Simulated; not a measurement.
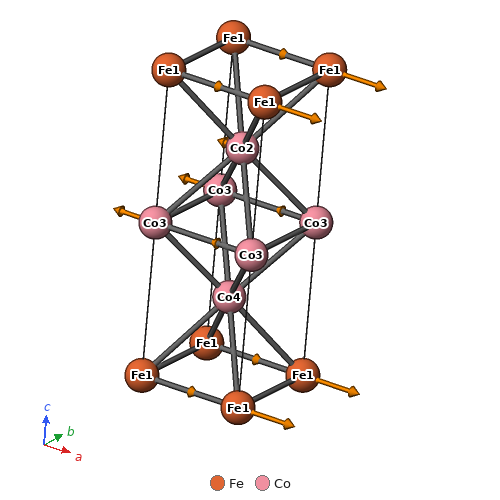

The system is FeCo3 (P4/mmm, No. 123; 4 atoms in the cell); the picture shows the reference structure; orange arrows give the pattern of the mode. The energy is mapped over a normal mode and a strain (zone-centre modes of the 4-atom cell of this scan) (x along [1 0 0], y along [0 1 0], z along [0 0 1] of the conventional cell). The first coordinate is: amplitude of mode 4 (155 cm⁻¹), largest displacement in the unstrained cell; the second: normal strain along x. Nothing is relaxed (the pattern is fixed in fractional coordinates). The scan uses a 5 × 5 grid; 15 points were computed and 10 follow by symmetry. Points are written as (first, second). All energies are given in meV per cell relative to the lowest grid point. The electronic state followed may not be the lowest one. The calculation used DFT PBEsol, scalar-relativistic, plane waves, PAW. Settings: cutoff 520 eV, k-mesh 16×16×6 in the order of the run's cell vectors, gaussian smearing 0.15 eV, spin-polarised.

Its coordinates:

```xyz
4
Lattice="2.4587 0.0000 0.0000 0.0000 2.4587 0.0000 0.0000 0.0000 7.0238" Properties=species:S:1:pos:R:3 pbc="T T T"
Fe    0.0000    0.0000    0.0000
Co    1.2293    1.2293    5.2214
Co    0.0000    0.0000    3.5119
Co    1.2293    1.2293    1.8024
```

The input of one point:

```yaml
crystal:
  lattice:
    - [2.4586669403, 0.0, 0.0]
    - [0.0, 2.4586669403, 0.0]
    - [0.0, 0.0, 7.0238441314]
  atoms:
    - { symbol: Fe, position: [0.0, 0.0, 0.0], spin: 2.66 }
    - { symbol: Co, position: [0.5, 0.5, 0.74338207], spin: 1.81 }
    - { symbol: Co, position: [0.0, 0.0, 0.5], spin: 1.88 }
    - { symbol: Co, position: [0.5, 0.5, 0.25661793], spin: 1.81 }
basis:
  ecutwfc: 520.0
kpoints:
  mp_grid: { grid: [16, 16, 6] }
hamiltonian:
  xc: pbesol
  pseudopotentials: { kind: paw, paw: { folder: soft_1 } }
scf:
  occupations: { method: gaussian, width: 0.15 }
output:
  forces: true
  stress: true
  eigenvalues: true
  populations: true
  write_density: true
  write_potential: true
  elf: true
  volumetric_format: npy
magnetization:
  spin_polarized: true
```

Range: amplitude of mode 4 (155 cm⁻¹), largest displacement in the unstrained cell from −0.126 to 0.126 Å; normal strain along x from −7.0 to 7.0 %.

Predict the map.

Answer. The lowest grid point is at (0.000 Å, 0.0 %). It is the only kind of minimum in the scanned range. The highest grid point, (−0.126 Å, −7.0 %), lies 381 meV above the lowest.

| second ↓, first → | −0.126 | −0.063 | 0.000 | 0.063 | 0.126 |
| --- | --- | --- | --- | --- | --- |
| 7.0 | 255 | 214 | 201 | 214 | 255 |
| 3.5 | 115 | 72 | 58 | 72 | 115 |
| 0.0 | 60 | 15 | 0 | 15 | 60 |
| −3.5 | 132 | 87 | 72 | 87 | 132 |
| −7.0 | 381 | 337 | 322 | 337 | 381 |

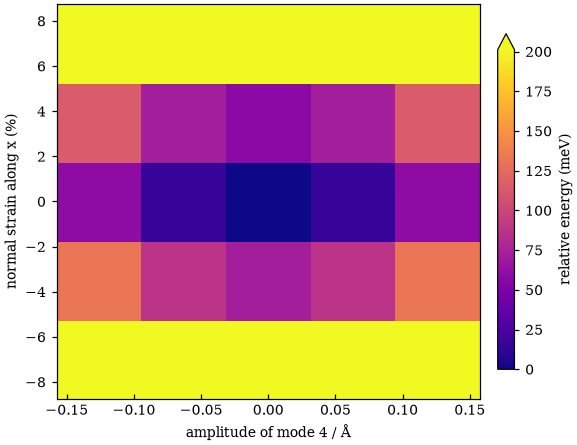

In the figure: one coloured cell a grid point, one colour for all values above the top of the scale.

Each point was launched as `dft run input.yaml --threads 4 --pin off --max-ram 8192MiB --backend cpu --events-out ev --progress --plain --runs-dir out`. Time for the 15 points that were run: 25 min on 4 threads of Arm Neoverse V2, on a shared host.
